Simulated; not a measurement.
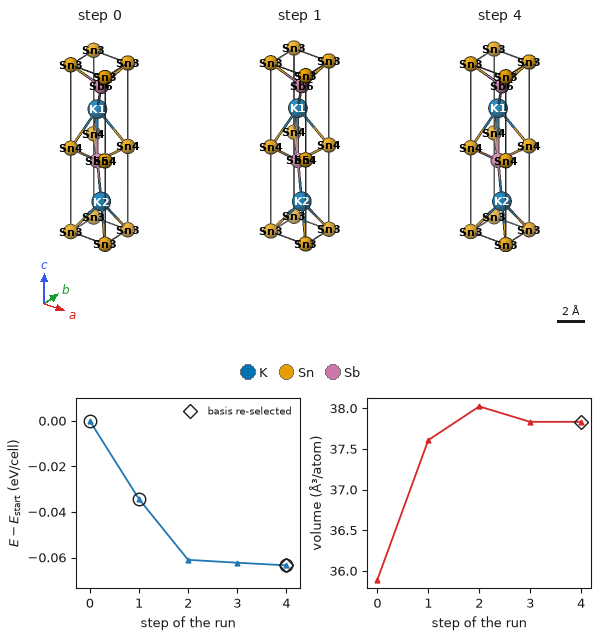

Frames of a relaxation of crystalline KSnSb (built on the database_186 type), marked on the history of the run. A ball-and-stick model of the cell of the calculation, seen slightly off an axis.

Case: structure reported for this formula (P6_3mc, No. 186).

Method: DFT PBE, scalar-relativistic, plane waves, PAW.

Input file:
```yaml
crystal:
  lattice:
    - [4.3499997807, 0.0, 0.0]
    - [-2.1749998903, 3.7672103165, 0.0]
    - [0.0, 0.0, 13.141]
  atoms:
    - { symbol: K, position: [0.3333333333, 0.6666666667, 0.7018] }
    - { symbol: K, position: [0.6666666667, 0.3333333333, 0.2018] }
    - { symbol: Sn, position: [0.0, 0.0, 0.0] }
    - { symbol: Sn, position: [0.0, 0.0, 0.5] }
    - { symbol: Sb, position: [0.3333333333, 0.6666666667, 0.3923] }
    - { symbol: Sb, position: [0.6666666667, 0.3333333333, 0.8923] }
basis:
  ecutwfc: 420
kpoints:
  mp_grid: { grid: [12, 12, 4] }
hamiltonian:
  xc: pbe
scf:
  occupations: { method: gaussian, width: 0.02 }
output:
  forces: true
  stress: true
  eigenvalues: true
relax:
  adjacent_minimum: "off"
  f_tol: 0.01
  max_steps: 80
  cell: { stress_tol: 0.05 }
```

Launched with:
```bash
dft run input.yaml --threads 1 --pin off --max-ram 2560MiB --backend cpu --events-out ev --progress --plain --runs-dir out
```

> Describe the path.

The largest moves relative to the cell, 0.010 Å, are those of Sb5 and Sb6. Sb6 goes along −c. By element the largest moves are Sb 0.010 Å, K 0.008 Å, Sn 0.001 Å. The volume changes by +5.4 %, with a = b 4.350 → 4.454 Å (+2.4 %), c 13.141 → 13.213 Å (+0.6 %). Among the contacts that change: Sn3–Sb6 2.883 → 2.944 Å, K1–Sn4 3.652 → 3.709 Å, K1–Sb5 4.067 → 4.107 Å, K1–Sb6 3.546 → 3.586 Å. The space group stays P6_3mc (No. 186). Over 3 accepted moves (4 points after the start) the energy falls by 63.4 meV per cell of the calculation. Largest force component: 0.3 eV/Å at the start, 0.004 eV/Å at the end. The pressure goes from 1.67 to 0.00 GPa. At 1 point the geometry stayed and the basis and grid were re-selected for the new cell (energy shift of 1.2 meV per cell of the calculation at most each time). From step 0 to 1: Sn atoms move most (0.04 Å), volume +4.8 %, energy −34.3 meV per cell of the calculation. From step 1 to 4: Sn atoms move most (0.04 Å), volume +0.6 %, energy −29.1 meV per cell of the calculation.

Cost: the PBE cell relaxation behind this (6 atoms in its input) took 4 min of wall time on one thread of Arm Neoverse V2, with a peak memory of 0.71 GiB. The host was shared, and the program was a development build.
